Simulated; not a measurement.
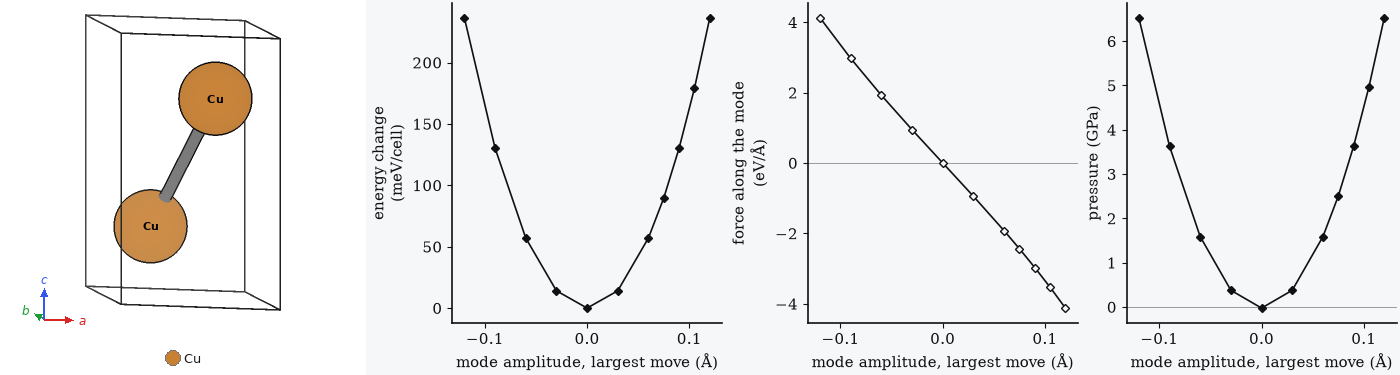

The plot gives the computed energy change, force along the mode and pressure against mode amplitude for Cu, space group P6_3/mmc (No. 194). The cell is drawn beside the plot.

Structure:
```yaml
crystal:
  lattice:
    - [2.53050, 0.00000, 0.00000]
    - [-1.26525, 2.19148, 0.00000]
    - [0.00000, 0.00000, 4.12986]
  atoms:
    - { symbol: Cu, position: [0.33333, 0.66667, 0.25000] }
    - { symbol: Cu, position: [0.66667, 0.33333, 0.75000] }
```

Displacement pattern for amplitude 1 (x, y, z for each atom, in the order of the cell):
```
atom     x     y      z
 Cu1  0.00  0.00   1.00
 Cu2  0.00  0.00  -1.00
```

Calculation: a normal mode of the cell frozen into a crystal at growing amplitude, by plane-wave density functional theory with PAW datasets, free energies less that of the undisturbed cell, pressure positive in compression; scalar-relativistic. Level: r2SCAN, no spin polarisation.

```tsv
setting	value
wave cutoff	500 eV
k mesh	30×30×14
occupations	Gaussian
smearing width	0.15 eV
k shift	(0, 0, 0) (mesh steps)
start	relaxed
```

The points at mode amplitude −0.09, −0.03, 0.06 and 0.12 follow from computed ones by symmetry.

Q: Is the given structure stable along this path?

A: Yes: the energy rises on both sides of the starting structure, which is therefore a minimum along this path.

Q: What does the force along the mode do across the range?

A: It falls from 4.12 eV/Å at mode amplitude −0.120 Å to −4.12 eV/Å at 0.120 Å, and changes sign near 0.000 Å.

The computed values:

| mode amplitude, largest move (Å) | energy change (meV/cell) | force along the mode (eV/Å) | pressure (GPa) |
| --- | --- | --- | --- |
| −0.120 | 236.4 | 4.12 | 6.528 |
| −0.090 | 130.3 | 2.97 | 3.627 |
| −0.060 | 57.1 | 1.92 | 1.587 |
| −0.030 | 14.1 | 0.95 | 0.376 |
| 0.000 | 0.0 | 0.00 | −0.026 |
| 0.030 | 14.1 | −0.95 | 0.376 |
| 0.060 | 57.1 | −1.92 | 1.587 |
| 0.075 | 89.7 | −2.44 | 2.501 |
| 0.090 | 130.3 | −2.97 | 3.627 |
| 0.105 | 179.0 | −3.53 | 4.967 |
| 0.120 | 236.4 | −4.12 | 6.528 |

Timing: 7 of the runs behind this (r2SCAN single point; inputs of 2 atoms) took 57 s to 2.1 min of wall time each (median 60 s), on 1 to 2 threads of Intel Xeon at 2.5 GHz (Skylake/Cascade Lake). Launch command of the longest: `dft run input.yaml --threads 1 --pin off --max-ram 2560MiB --backend cpu --events-out ev --progress --plain --runs-dir out`. The hosts were shared, and the program was a development build.
